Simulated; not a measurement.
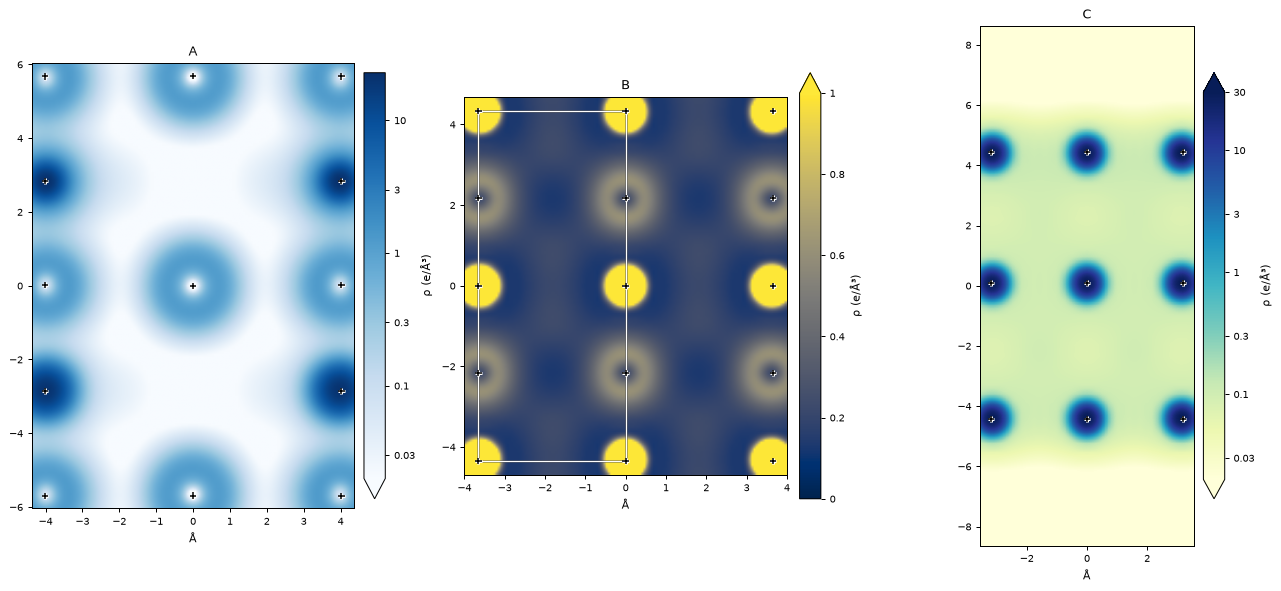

The valence pseudo-density of 3 systems, each on a plane through atoms (crosses mark nuclei in the plane).

The calculation used an electronic-structure code, DFT PBE, scalar-relativistic, plane waves, PAW.

System 1: LiB, the (010) plane of the conventional cell. Space group P6₃/mmc; a generated structure, not necessarily the stable one.

```xyz
12
Lattice="3.6504 0.0000 0.0000 -1.8252 3.1613 0.0000 0.0000 0.0000 8.6824" Properties=species:S:1:pos:R:3 pbc="T T T"
Li    0.0000    0.0000    6.5118
B     1.8252    1.0538    7.3173
Li    0.0000    2.1076    7.9093
B     0.0000    0.0000    0.0000
Li    1.8252    1.0538    0.7731
B     0.0000    2.1076    1.3650
Li    0.0000    0.0000    2.1706
B     0.0000    2.1076    2.9761
Li    1.8252    1.0538    3.5681
B     0.0000    0.0000    4.3412
Li    0.0000    2.1076    5.1143
B     1.8252    1.0538    5.7062
```

System 2: Mg (slab), the (100) plane of the calculation cell, a cut from vacuum to vacuum. 

```
Mg
1.0
    19.18604    0.00000    0.00000
     0.00000    3.19767    0.00000
     0.00000    0.00000   21.04439
Mg
27
Direct
  0.00000 0.00000 0.07128
  0.08333 0.50000 0.17872
  0.16667 0.00000 0.07128
  0.25000 0.50000 0.17872
  0.33333 0.00000 0.07128
  0.41667 0.50000 0.17872
  0.50000 0.00000 0.07128
  0.58333 0.50000 0.17872
  0.66667 0.00000 0.07128
  0.75000 0.50000 0.17872
  0.83333 0.00000 0.07128
  0.91667 0.50000 0.17872
  0.99746 0.00000 0.28573
  0.08271 0.50000 0.38774
  0.16667 0.00000 0.28325
  0.25063 0.50000 0.38774
  0.33587 0.00000 0.28573
  0.42081 0.50000 0.39468
  0.50031 0.00000 0.28539
  0.58565 0.50000 0.39032
  0.66667 0.00000 0.28338
  0.74769 0.50000 0.39032
  0.83302 0.00000 0.28539
  0.91252 0.50000 0.39468
  0.00169 0.00000 0.49238
  0.16667 0.00000 0.49097
  0.33164 0.00000 0.49238
```

System 3: Cs₂AgSbBr₆, the (100) plane of the conventional cell. Space group I4/m; a structure from a database of computed crystals, not necessarily the ambient phase.

### Match each panel to its system.

Panel A is system 3, Cs₂AgSbBr₆: the plane holds Cs, Ag, Sb and Br. Sb–Br (2.83 Å): ρ is about 0.31 e/Å³ halfway. Panel B is system 1, LiB: the plane holds Li and B. Li–B (2.17 Å): the density is about 0.25 e/Å³ at the midpoint. Panel C is system 2, Mg: the plane holds Mg. Mg–Mg (3.20 Å): ρ at the midpoint is about 0.1 e/Å³.

Wall time of the runs: PBE single point (2 runs, 10 to 12 atoms), 15 to 50 s each on 1 to 2 threads; PBE relaxation (27 atoms), 4.5 min on 4 threads. They ran on Arm Neoverse V1. Launch command of the longest: `dft run input.yaml --threads 4 --pin off --max-ram 9216MiB --backend cpu --events-out ev --progress --plain --runs-dir out`. Each time covers all that its run computed. The hosts were shared, and the program was a development build.
